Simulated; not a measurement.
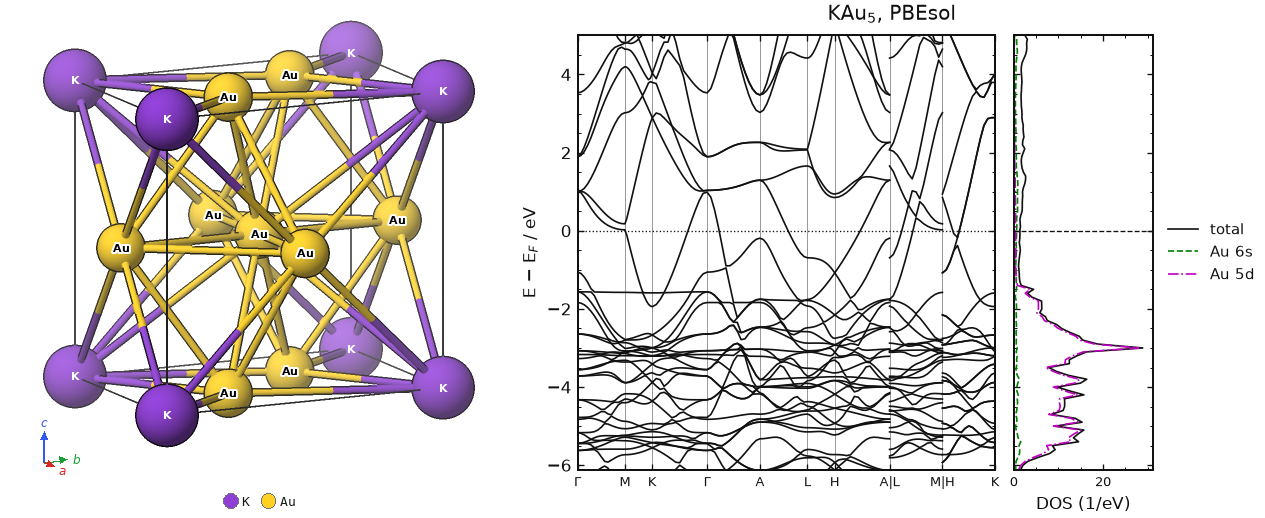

Band structure and density of states of KAu₅, space group P6/mmm (No. 191), 6 atoms in the cell, beside the structure. Level of theory: DFT PBEsol, scalar-relativistic, plane waves, PAW, no spin polarisation, 9×9×8 k mesh, 420 eV cutoff, Gaussian smearing of 0.1 eV. Energies are counted from the Fermi level. The partial curves are projected on Löwdin-orthogonalised atomic shells; they sum to less than the total at higher energies, where shells without a projector contribute.

A metal: 3 bands cross the Fermi level along this path. At Γ the nearest levels lie 1.06 eV below and 0.99 eV above the Fermi level. The density of states at the Fermi level is about 1.4 per eV and cell (mean within 0.25 eV), or 0.23 per atom. By projected weight, the states within 0.3 eV of the Fermi level are Au 6s (55 %) and Au 5d (35 %); the projections cover about 85 % of the total there.

The cell is at −5 GPa in this functional. Spin-orbit coupling is left out, which matters for Au.

Run time: the PBEsol single point behind this (6 atoms in its input) needed 2.4 min of wall time on one thread of Arm Neoverse V2. Launch command: `dft run input.yaml --threads 1 --pin off --max-ram 2560MiB --backend cpu --events-out ev --progress --plain --runs-dir out`. The host was shared with other jobs. The program was a development build.
